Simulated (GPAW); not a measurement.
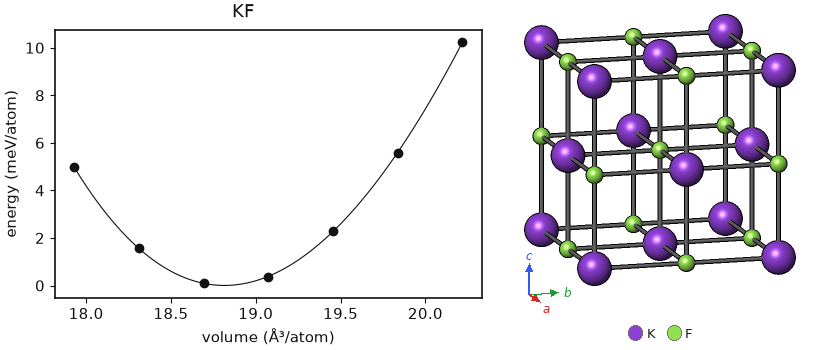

Plotted: energy against volume for KF, space group Fm-3m (No. 225). The conventional cell is drawn beside the plot.

The given structure:
```
CELL_PARAMETERS angstrom
0.00000 2.67185 2.67185
2.67185 0.00000 2.67185
2.67185 2.67185 0.00000
ATOMIC_POSITIONS crystal
K 0.00000 0.00000 0.00000
F 0.50000 0.50000 0.50000
```

Method: PAW DFT in plane waves, on a grid or in atomic orbitals, no spin polarisation; energies at scaled volumes of the given cell, shape and fractions fixed, counted from the fit's minimum, third-order Birch-Murnaghan fit (GPAW 26.7.0). Level: r2SCAN.

k mesh 9×9×9; occupations Fermi–Dirac; smearing width 0.05 eV; potentials GPAW PAW data sets (gpaw data 1.2.1); wave cutoff 800 eV; program settings basis pw.

This calculation gives: equilibrium volume 18.82 Å³/atom and bulk modulus 35.3 GPa.

Now F is replaced by Br on all its sites, which gives KBr in the same structure. The second calculation uses wave cutoff 600 eV and k mesh 7×7×7. Predict the effect.

The equilibrium volume rises from 18.82 to 36.03 Å³/atom (+91 %) and the bulk modulus falls from 35.3 to 15.9 GPa (−55 %).

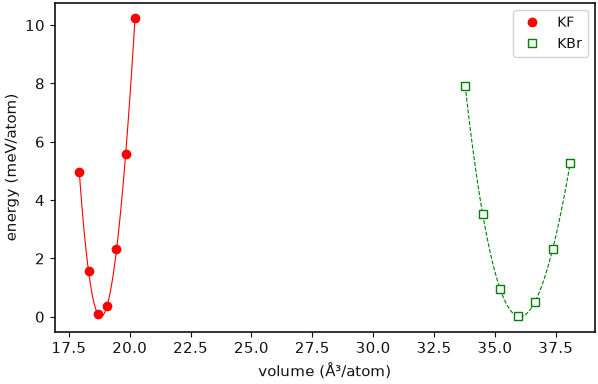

The two results together.

For both, limits of the calculation: the fit and the printed pressures may not fully agree, or the minimum may lie near the end of the range.

V0 and the bulk modulus come from third-order Birch–Murnaghan fits.

Time and hardware: of two timed runs behind this (r2SCAN equation of state; inputs of 2 atoms), the shorter took 5.4 min of wall time and the longer 6.6 min, on one thread of Arm Neoverse V2. The hosts were shared, so the times are rough.
